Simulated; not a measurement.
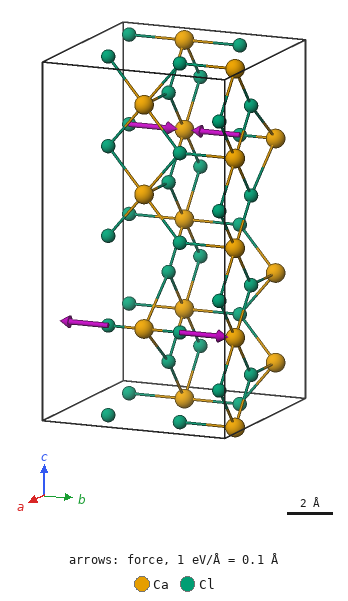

Starting geometry of a defect cell of composition Ca7Cl16 (cell charge −2) (started half-way along a vacancy jump, in the symmetry of that start) with the computed forces as purple arrows. Style: ball-and-stick. Shown: the conventional cell (2 times the calculation's cell) (origin shifted), slightly off an axis. Lengths and directions refer to the drawn axes.

Level of theory: DFT PBEsol, scalar-relativistic, plane waves, PAW.

Input
```yaml
crystal:
  lattice:
    - [6.3433174835, -6.3433174835, 0.0]
    - [-6.3433174835, -6.3433174835, 0.0]
    - [0.0, 6.3433174835, -8.2712634154]
  atoms:
    - { symbol: Ca, position: [0.5, 1.0, 1.0] }
    - { symbol: Ca, position: [0.125, 0.625, 0.25] }
    - { symbol: Ca, position: [0.875, 0.375, 0.75] }
    - { symbol: Ca, position: [0.0, 1.0, 0.0] }
    - { symbol: Ca, position: [0.75, 0.75, 0.5] }
    - { symbol: Ca, position: [0.5, 0.5, 0.0] }
    - { symbol: Ca, position: [0.25, 0.25, 0.5] }
    - { symbol: Cl, position: [0.5, 0.8033667989, 0.0] }
    - { symbol: Cl, position: [0.25, 0.5533667989, 0.5] }
    - { symbol: Cl, position: [0.0, 0.3033667989, 0.0] }
    - { symbol: Cl, position: [0.75, 0.0533667989, 0.5] }
    - { symbol: Cl, position: [0.9283667989, 0.125, 0.25] }
    - { symbol: Cl, position: [0.6783667989, 0.875, 0.75] }
    - { symbol: Cl, position: [0.4283667989, 0.625, 0.25] }
    - { symbol: Cl, position: [0.1783667989, 0.375, 0.75] }
    - { symbol: Cl, position: [0.5, 0.1966332011, 0.0] }
    - { symbol: Cl, position: [0.25, 0.9466332011, 0.5] }
    - { symbol: Cl, position: [0.0, 0.6966332011, 0.0] }
    - { symbol: Cl, position: [0.75, 0.4466332011, 0.5] }
    - { symbol: Cl, position: [0.3216332011, 0.125, 0.25] }
    - { symbol: Cl, position: [0.0716332011, 0.875, 0.75] }
    - { symbol: Cl, position: [0.8216332011, 0.625, 0.25] }
    - { symbol: Cl, position: [0.5716332011, 0.375, 0.75] }
total_charge: -2
basis:
  ecutwfc: 420
kpoints:
  mp_grid: { grid: [4, 4, 4] }
hamiltonian:
  xc: pbesol
scf:
  occupations: { method: gaussian, width: 0.05 }
output:
  forces: true
  stress: true
  eigenvalues: true
relax:
  adjacent_minimum: "off"
  f_tol: 0.02
  max_steps: 60
  escape_saddle: false
```

Command:
```bash
dft run input.yaml --threads 4 --pin off --max-ram 9216MiB --backend cpu --events-out ev --progress --plain --runs-dir out
```

**What follows when this structure is relaxed?**

It isn't relaxed: the largest force vector, on Cl atoms, is 23.98 eV/Å. The final displacements follow the starting forces only in part (cosine between the two patterns 0.69). The largest moves, 0.47 Å, are those of Cl8 and Cl16. Cl16 goes along −b. By element the largest moves are Cl 0.47 Å, Ca 0.19 Å. The cell doesn't change. Some distances before and after: Ca6–Cl16 2.721 → 2.254 Å, Ca1–Cl16 1.764 → 2.231 Å, Ca1–Cl12 3.418 → 3.152 Å, Ca5–Cl13 2.718 → 2.850 Å. Among the angles between lasting bonds that change: Cl12–Ca4–Cl20 80.9° → 92.6°, Cl12–Ca4–Cl13 99.1° → 87.4°, Cl9–Ca2–Cl17 80.9° → 90.7°. The energy falls by 10.233 eV per cell of the calculation in 5 geometry steps. The largest force component goes from 17 to 0.0083 eV/Å.

Limits of the set-up: the cell is charged, on a uniform background, and energies carry no finite-size correction.

The PBEsol relaxation behind this (23 atoms in its input) needed 1.8 min of wall time on 4 threads of Intel Xeon Platinum 8488C (Sapphire Rapids), with a peak memory of 2.3 GiB. The host was shared, and the program was a development build.
